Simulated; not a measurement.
# Geometry relaxation, with input and output: TiS$_{3}$ (part 2 of 2)

Continued. System: TiS$_{3}$ (P2₁/m, 8 atoms in the cell). Method: DFT PBE+D3(BJ), scalar-relativistic, plane waves, PAW, no spin polarisation; cutoff 420 eV, 8×10×4 k-mesh, Gaussian smearing of 0.01 eV. The structure derives from an entry of the Crystallography Open Database.

Geometry of the input (Å; fractional positions):
```
4.9869  0.0000  0.0138
0.0000  3.4195  0.0000
-1.1451  0.0000  8.8537
Ti 0.2843  0.2500  0.1523
Ti 0.7157  0.7500  0.8477
S  0.4676  0.2500  0.6790
S  0.5324  0.7500  0.3210
S  0.7618  0.2500  0.0506
S  0.2382  0.7500  0.9494
S  0.8823  0.2500  0.6755
S  0.1177  0.7500  0.3245
```

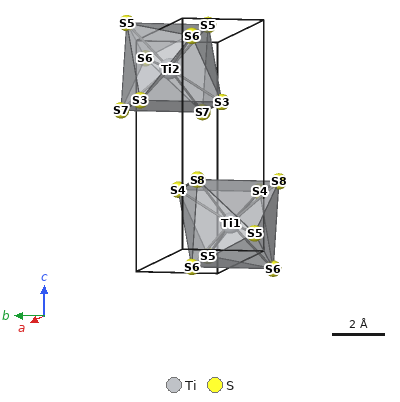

*The geometry at step 2 of the log (polyhedral view of the cell of the calculation, seen at an oblique angle; polyhedra are completed across the faces of the cell; atoms are numbered from 1 in the order of the input).*

## The program's output, continued
```
relax step   4: F+E_penalty+E_count = -10422.52385990 eV  Δ(F+E_penalty+E_count) = -1.737e-4 eV  max|allowed force component| = 1.167e-2 eV/Å  Δτ_max = 0.0022 Å  P = -1.725 GPa  Ω = 151.033 Å³  energy of the carried Pulay correction = +2.636e-18 eV  fix = [volume]  reactions: volume -1.725 GPa  (6 SCF iters, dr2 threshold 1.88e-8 eV, accepted)
Basis set: ecut = 420 eV, 2947 PW (Γ), exchange–correlation on 72×48×120 points (8 copies of the dense FFT grid, shifted against one another)
iter 1 solved again at ethr=6.18e-7 eV; its pass at ethr=3.10e-3 eV (dr2=3.71e-4 eV) is discarded
SCF iter   1: F=—  HF=-10422.523627 eV  |F-HF|=—  |Δ(HF+E_count)|=         —  Δρ=5.70e-4  dr2=3.64e-4  ethr=6.18e-7  ⟨swp⟩=2.6  Hψ=19034  notcnv=0
preconditioner: auto → Resta (q_TF=auto, 2.339 Å⁻¹)  ε∞=7.6  [insulator: Δε(μ)=0.254 eV  Ē_g=7.819 eV  σ=0.010 eV  W_gap=1.00  n_scr=36 (ndim 8)  ℏωp=20.0 eV  f_vac=0.018  D(μ)=0.00/eV (n_scr^D=0)  ε∞_Penn≈7.6]
SCF iter   2: F=—  HF=-10422.523579 eV  |F-HF|=—  |Δ(HF+E_count)|=   4.71e-5  Δρ=3.13e-4  dr2=9.16e-5  ethr=6.06e-7  ⟨swp⟩=1.0  Hψ=4136  notcnv=0
SCF iter   3: F=—  HF=-10422.524048 eV  |F-HF|=—  |Δ(HF+E_count)|=   4.68e-4  Δρ=2.30e-4  dr2=1.44e-4  ethr=1.53e-7  ⟨swp⟩=2.2  Hψ=6157  notcnv=0
SCF iter   4: F=—  HF=-10422.524033 eV  |F-HF|=—  |Δ(HF+E_count)|=   1.44e-5  Δρ=5.29e-5  dr2=6.69e-6  ethr=1.53e-7  ⟨swp⟩=2.0  Hψ=5345  notcnv=0
SCF iter   5: F=—  HF=-10422.524027 eV  |F-HF|=—  |Δ(HF+E_count)|=   6.60e-6  Δρ=1.27e-5  dr2=2.52e-7  ethr=1.12e-8  ⟨swp⟩=2.0  Hψ=5500  notcnv=0
SCF iter   6: F=—  HF=-10422.524027 eV  |F-HF|=—  |Δ(HF+E_count)|=   1.14e-7  Δρ=2.78e-6  dr2=1.90e-8  ethr=4.20e-10  ⟨swp⟩=2.0  Hψ=5742  notcnv=0
SCF iter   7: F=-10422.524027 eV  HF=-10422.524027 eV  |F-HF|=3.78e-10  |Δ(HF+E_count)|=   1.20e-8  Δρ=8.09e-7  dr2=2.17e-9  ethr=1.42e-11  ⟨swp⟩=7.4  Hψ=21968  notcnv=0
SCF 5 converged in 7 iterations: F = -10422.524027 eV  dr2 = 2.17e-9
relax step   5: F+E_penalty+E_count = -10422.52402683 eV  Δ(F+E_penalty+E_count) = -1.669e-4 eV  max|allowed force component| = 6.746e-3 eV/Å  Δτ_max = 0.0072 Å  P = -1.708 GPa  Ω = 151.033 Å³  energy of the carried Pulay correction = +7.908e-18 eV  fix = [volume]  reactions: volume -1.708 GPa  (7 SCF iters, dr2 threshold 8.51e-9 eV, accepted)
Basis set: ecut = 420 eV, 2947 PW (Γ), exchange–correlation on 72×48×128 points (8 copies of the dense FFT grid, shifted against one another)
Initial wavefunctions: pseudopotential atomic-orbital guess (no wavefunctions were taken with the density)
iter 1 solved again at ethr=1.47e-7 eV; its pass at ethr=3.10e-3 eV (dr2=8.80e-5 eV) is discarded
SCF iter   1: F=—  HF=-10422.523616 eV  |F-HF|=—  |Δ(HF+E_count)|=         —  Δρ=5.22e-5  dr2=9.31e-8  ethr=1.47e-7  ⟨swp⟩=3.0  Hψ=29026  notcnv=0
preconditioner: auto → Resta (q_TF=auto, 2.339 Å⁻¹)  ε∞=7.6  [insulator: Δε(μ)=0.254 eV  Ē_g=7.819 eV  σ=0.010 eV  W_gap=1.00  n_scr=36 (ndim 8)  ℏωp=20.0 eV  f_vac=0.017  D(μ)=0.00/eV (n_scr^D=0)  ε∞_Penn≈7.6]
SCF iter   2: F=—  HF=-10422.524011 eV  |F-HF|=—  |Δ(HF+E_count)|=   3.94e-4  Δρ=2.64e-5  dr2=2.53e-8  ethr=1.55e-10  ⟨swp⟩=2.4  Hψ=7449  notcnv=0
SCF iter   3: F=—  HF=-10422.524031 eV  |F-HF|=—  |Δ(HF+E_count)|=   1.98e-5  Δρ=2.68e-6  dr2=1.28e-8  ethr=4.22e-11  ⟨swp⟩=2.0  Hψ=6334  notcnv=0
SCF iter   4: F=—  HF=-10422.524031 eV  |F-HF|=—  |Δ(HF+E_count)|=   8.09e-8  Δρ=1.06e-6  dr2=2.16e-9  ethr=2.13e-11  ⟨swp⟩=2.0  Hψ=5262  notcnv=0
SCF iter   5: F=-10422.524031 eV  HF=-10422.524031 eV  |F-HF|=8.19e-11  |Δ(HF+E_count)|=   3.79e-9  Δρ=3.10e-7  dr2=1.51e-10  ethr=1.00e-12  ⟨swp⟩=5.0  Hψ=20180  notcnv=0
SCF 6 converged in 5 iterations: F = -10422.524031 eV  dr2 = 1.51e-10
relax step   6: F+E_penalty+E_count = -10422.52403074 eV  Δ(F+E_penalty+E_count) = -3.910e-6 eV  max|allowed force component| = 6.757e-3 eV/Å  Δτ_max = 0.0000 Å  P = -1.707 GPa  Ω = 151.033 Å³  fix = [volume]  reactions: volume -1.707 GPa  stress off target by 2.90e-3 GPa on what of the cell is left free  SCF on the basis re-selected at this cell (its energy is not comparable with the rows above)  (5 SCF iters)
basis re-selected at this cell: Δ(F+E_penalty+E_count) = -3.910e-6 eV, ΔP = +0.000 GPa vs the last step (what re-selecting the basis moved, of the pressure what is left beyond the Pulay correction that the steps carried, after the strain that the cell walked since its last selection, with what the two solves' SCF thresholds leave and, on support functions, any second-order correction that the steps lacked; it is no measure of the basis error at this ecutwfc). The dense FFT grid was sized anew with the basis: this SCF ran on 36×24×64 points, the steps before it on 36×24×60, so part of this shift can come from that change (see relax.cell in the input reference). This SCF's stress stands 2.90e-3 GPa from its target on what of the cell is left free (relax.cell.stress_tol is 1.00e-1 GPa) and its largest allowed force component is 6.76e-3 eV/Å (relax.f_tol is 1.00e-2 eV/Å): within both
SCF converged after 5 iterations
Free energy (F): -10422.524031 eV
Harris-Foulkes:  -10422.524031 eV  (|F-HF|=8.19e-11)
Internal energy: -10422.524031 eV  (E = F + TS)
E sigma→0 (E₀):  -10422.524031 eV
Fermi energy:    7.796781 eV
--- Per-component energies (eV) ---
  E_band       = -421.554964
  E_kinetic    = 1187.745142
  E_local      = -3915.594085  (includes V_loc(G=0)·N_el)
  E_nonlocal   = 185.093295
  E_hartree    = 1630.796376
  E_xc         = -780.099433
  E_vxc        = -771.935085  (∫ρ·V_xc dr)
  E_paw        = -5695.050842  (= ΣΔE_a)
  E_vpaw       = -368.456900  (= ΣTr[D̂ρ^β])
  E_aug_tail   = 0.000254  (compensation charges beyond the density's cutoff)
  E_ewald      = -3032.415358
  E_disp       = -2.999380  (pairwise vdW)
  E_smearing   = -0.000000  (= −TS)
  E_closure    = 0.000000  (closes the sum)
  Σ components = -10422.524031   (vs F -10422.524031, Δ=0.00e0)
--- Forces (eV/Å), atoms counted from 1 ---
  atom   1  Ti    -0.00675679    -0.00000000    -0.00026061
  atom   2  Ti     0.00675679     0.00000000     0.00026061
  atom   3  S     -0.00024847    -0.00000000    -0.00234668
  atom   4  S      0.00024847     0.00000000     0.00234668
  atom   5  S     -0.00397110     0.00000000     0.00005581
  atom   6  S      0.00397110    -0.00000000    -0.00005581
  atom   7  S     -0.00172171     0.00000000     0.00201644
  atom   8  S      0.00172171    -0.00000000    -0.00201644
  max |Σ_I F_I| component: 4.34e-19 eV/Å
--- Stress (GPa, compression-positive) ---
       -1.707556      -0.000000      -0.002839
       -0.000000      -1.707304      -0.000000
       -0.002839      -0.000000      -1.707386
  P = ⅓ Tr σ = -1.7074 GPa (-17.074 kbar)
--- Band table (eV; the first three rows and the last of 108) ---
  k-point 0: bands = ["-49.4762", "-49.4749", "-25.8265", "-25.8123", "-25.7645", "-25.7610", "-25.5802", "-25.5703", "-8.1310", "-7.8830", "-5.5737", "-3.8613", "-2.8580", "-2.8291", "1.1284", "1.4336", "2.4040", "2.6292", "2.8308", "4.1643", "4.2261", "5.0444", "5.5079", "6.3599", "6.6333", "6.7321", "7.0635", "7.1942", "7.5744", "7.6700", "8.0607", "8.3191", "9.8252", "9.9441", "10.2563", "10.3079", "10.5053", "10.5522"]
  k-point 1: bands = ["-49.4762", "-49.4749", "-25.8265", "-25.8123", "-25.7645", "-25.7610", "-25.5802", "-25.5703", "-8.0991", "-7.9217", "-5.5619", "-3.8612", "-2.8558", "-2.8314", "1.1712", "1.4364", "1.9783", "2.6352", "3.3297", "4.1458", "4.2423", "5.0788", "5.5208", "6.2280", "6.4618", "6.8174", "7.0665", "7.1907", "7.5492", "7.6610", "7.9698", "8.4272", "9.8220", "9.9297", "10.2592", "10.3153", "10.4713", "10.5450"]
  k-point 2: bands = ["-49.4762", "-49.4749", "-25.8265", "-25.8123", "-25.7645", "-25.7610", "-25.5802", "-25.5703", "-8.0347", "-7.9929", "-5.5502", "-3.8611", "-2.8530", "-2.8342", "1.2454", "1.4281", "1.7202", "2.6360", "3.6631", "4.1321", "4.2537", "5.1578", "5.5338", "5.9421", "6.4475", "6.8346", "7.0698", "7.1869", "7.5240", "7.6542", "7.9236", "8.4924", "9.8105", "9.9287", "10.2599", "10.3229", "10.4454", "10.5375"]
  k-point 107: bands = ["-49.4687", "-49.4687", "-25.8663", "-25.8663", "-25.8000", "-25.8000", "-25.5665", "-25.5665", "-7.2925", "-7.2925", "-4.2259", "-4.2259", "-3.4816", "-3.4816", "1.8732", "1.8732", "3.0900", "3.0900", "3.7308", "3.7308", "3.8943", "3.8943", "4.5348", "4.5348", "5.6516", "5.6516", "5.8216", "5.8216", "6.2120", "6.2120", "8.8291", "8.8291", "9.6195", "9.6195", "9.6495", "9.6495", "10.7128", "10.7128"]
--- Relaxed structure (5 steps of the walk, 5 accepted, 1 SCFs on fresh bases) ---
  F+E_penalty+E_count = -10422.52403074 eV   max|allowed force component| = 6.757e-3 eV/Å   (the final SCF, on the basis selected at the relaxed cell)
  cell:  # Å, volume = 151.0330 Å³
    - [4.966616403892041, 7.665107582143753e-33, 0.0099855958183968]
    - [5.2557145380665234e-33, 3.3966181564223588, 6.182947653466973e-35]
    - [-1.1474520642787065, -1.5999860182282214e-33, 8.950608634164144]
  atoms:
    - { symbol: Ti, position: [0.28408062189519134, 0.25, 0.1492528230480233] }
    - { symbol: Ti, position: [0.7159193781048085, 0.75, 0.8507471769519765] }
    - { symbol: S, position: [0.47043260218812777, 0.25, 0.684134713875962] }
    - { symbol: S, position: [0.5295673978118722, 0.75, 0.3158652861240376] }
    - { symbol: S, position: [0.7615516072762004, 0.25, 0.04942667970904027] }
    - { symbol: S, position: [0.2384483927237997, 0.75, 0.9505733202909596] }
    - { symbol: S, position: [0.8832960557464156, 0.25, 0.6826864761239512] }
    - { symbol: S, position: [0.11670394425358425, 0.75, 0.3173135238760488] }
```

## Trajectory as extended XYZ (Å, eV, eV/Å), 6 frames, from step=1 to step=6
```
8
Lattice="4.9869 0.0000 0.0138 0.0000 3.4195 0.0000 -1.1451 0.0000 8.8537" Properties=species:S:1:pos:R:3:forces:R:3 step=1 energy=-10422.49749 pressure_GPa=-3.69
Ti    1.2432    0.8549    1.3526    0.0005   0.0000   0.0044
Ti    2.5986    2.5646    7.5148   -0.0005   0.0000  -0.0044
S     1.5544    0.8549    6.0185    0.3580   0.0000   0.1708
S     2.2874    2.5646    2.8489   -0.3580   0.0000  -0.1708
S     3.7414    0.8549    0.4581   -0.0012   0.0000  -0.1617
S     0.1004    2.5646    8.4093    0.0012   0.0000   0.1617
S     3.6263    0.8549    5.9929   -0.3528   0.0000   0.1792
S     0.2155    2.5646    2.8745    0.3528   0.0000  -0.1792
8
Lattice="4.9622 0.0000 0.0129 0.0000 3.4065 0.0000 -1.1412 0.0000 8.9320" Properties=species:S:1:pos:R:3:forces:R:3 step=2 energy=-10422.51019 pressure_GPa=-1.23
Ti    1.2359    0.8516    1.3146   -0.0011   0.0000   0.1065
Ti    2.5851    2.5548    7.6303    0.0011   0.0000  -0.1065
S     1.5484    0.8516    6.1575    0.1075   0.0000  -0.1273
S     2.2727    2.5548    2.7875   -0.1075   0.0000   0.1273
S     3.7217    0.8516    0.4670    0.0074   0.0000  -0.1074
S     0.0993    2.5548    8.4779   -0.0074   0.0000   0.1074
S     3.6066    0.8516    6.1332   -0.1053   0.0000  -0.0953
S     0.2144    2.5548    2.8117    0.1053   0.0000   0.0953
8
Lattice="4.9604 0.0000 0.0115 0.0000 3.3987 0.0000 -1.1434 0.0000 8.9559" Properties=species:S:1:pos:R:3:forces:R:3 step=3 energy=-10422.52369 pressure_GPa=-1.72
Ti    1.2356    0.8497    1.3413    0.0004   0.0000  -0.0101
Ti    2.5814    2.5490    7.6261   -0.0004   0.0000   0.0101
S     1.5476    0.8497    6.1408    0.0154   0.0000  -0.0148
S     2.2694    2.5490    2.8267   -0.0154   0.0000   0.0148
S     3.7208    0.8497    0.4482    0.0016   0.0000   0.0173
S     0.0963    2.5490    8.5192   -0.0016   0.0000  -0.0173
S     3.6009    0.8497    6.1179   -0.0166   0.0000   0.0082
S     0.2162    2.5490    2.8496    0.0166   0.0000  -0.0082
8
Lattice="4.9641 0.0000 0.0106 0.0000 3.3978 0.0000 -1.1457 0.0000 8.9519" Properties=species:S:1:pos:R:3:forces:R:3 step=4 energy=-10422.52386 pressure_GPa=-1.73
Ti    1.2367    0.8494    1.3399    0.0020   0.0000  -0.0060
Ti    2.5817    2.5483    7.6227   -0.0020   0.0000   0.0060
S     1.5484    0.8494    6.1360    0.0097   0.0000  -0.0117
S     2.2700    2.5483    2.8266   -0.0097   0.0000   0.0117
S     3.7236    0.8494    0.4496    0.0008   0.0000   0.0029
S     0.0948    2.5483    8.5130   -0.0008   0.0000  -0.0029
S     3.6012    0.8494    6.1146   -0.0096   0.0000   0.0080
S     0.2172    2.5483    2.8479    0.0096   0.0000  -0.0080
8
Lattice="4.9666 0.0000 0.0100 0.0000 3.3966 0.0000 -1.1475 0.0000 8.9506" Properties=species:S:1:pos:R:3:forces:R:3 step=5 energy=-10422.52403 pressure_GPa=-1.71
Ti    1.2397    0.8492    1.3387   -0.0067   0.0000  -0.0002
Ti    2.5795    2.5475    7.6219    0.0067   0.0000   0.0002
S     1.5514    0.8492    6.1281   -0.0003   0.0000  -0.0024
S     2.2677    2.5475    2.8325    0.0003   0.0000   0.0024
S     3.7256    0.8492    0.4500   -0.0040   0.0000   0.0001
S     0.0935    2.5475    8.5106    0.0040   0.0000  -0.0001
S     3.6036    0.8492    6.1193   -0.0017   0.0000   0.0020
S     0.2155    2.5475    2.8413    0.0017   0.0000  -0.0020
8
Lattice="4.9666 0.0000 0.0100 0.0000 3.3966 0.0000 -1.1475 0.0000 8.9506" Properties=species:S:1:pos:R:3:forces:R:3 step=6 energy=-10422.52403 pressure_GPa=-1.71
Ti    1.2397    0.8492    1.3387   -0.0068   0.0000  -0.0003
Ti    2.5795    2.5475    7.6219    0.0068   0.0000   0.0003
S     1.5514    0.8492    6.1281   -0.0002   0.0000  -0.0023
S     2.2677    2.5475    2.8325    0.0002   0.0000   0.0023
S     3.7256    0.8492    0.4500   -0.0040   0.0000   0.0001
S     0.0935    2.5475    8.5106    0.0040   0.0000  -0.0001
S     3.6036    0.8492    6.1193   -0.0017   0.0000   0.0020
S     0.2155    2.5475    2.8413    0.0017   0.0000  -0.0020
```

## Results in brief

```csv
quantity,value
outcome,converged
space group (tolerance 0.01 Å),P2₁/m (11)
electrons treated,60
free energy,−10422.5240 eV
Fermi energy,7.797 eV
gap on the k-point mesh,0.25 eV
pressure,−1.71 GPa
final volume,151.03 Å³
largest force (length of the vector) at the end,0.007 eV/Å
final cell,"a = 4.967 Å, b = 3.397 Å, c = 9.024 Å, α = 90.00°, β = 97.19°, γ = 90.00°"
hardware,"4 threads of an Arm (aarch64) CPU, shared host"
wall time,68 s (CPU time 4.4 min)
peak memory,0.81 GiB
```
